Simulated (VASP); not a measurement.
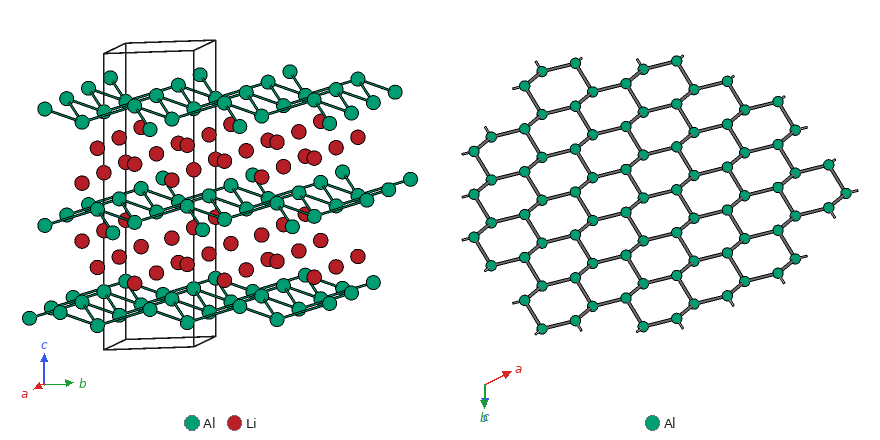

Left: the structure. Right: its underlying net. Nodes are coloured by element. One layer is drawn. Short stubs are edges that leave the cut-out.

The compound is Li3Al2 (space group R-3m, No. 166), taken as a cell listed in the Materials Project, as set up for an electronic-structure calculation.

Bonds are taken as Al–Al below 3 Å; Li is left out of the net, as the electropositive filling of the structure; no other contact counts. Simplification: prune 0- and 1-connected atoms, fold 2-connected ones into links.

The result is a uninodal 3-connected, two-periodic (layers) net: Al is a 3-connected node. It is the hcb net, known from graphene. The layers lie parallel to (001).

| node | links | point symbol | coordination sequence |
| --- | --- | --- | --- |
| Al | 3 | 6^3 | 3 6 9 12 15 18 |

Timing: the PBE single point behind this (5 atoms in its input) took 40 s of wall time on one MPI rank of AMD EPYC 9R45 (Zen 5). Launch command: `mpirun -np 1 vasp_std > vasp.out`. The host was shared with other jobs.
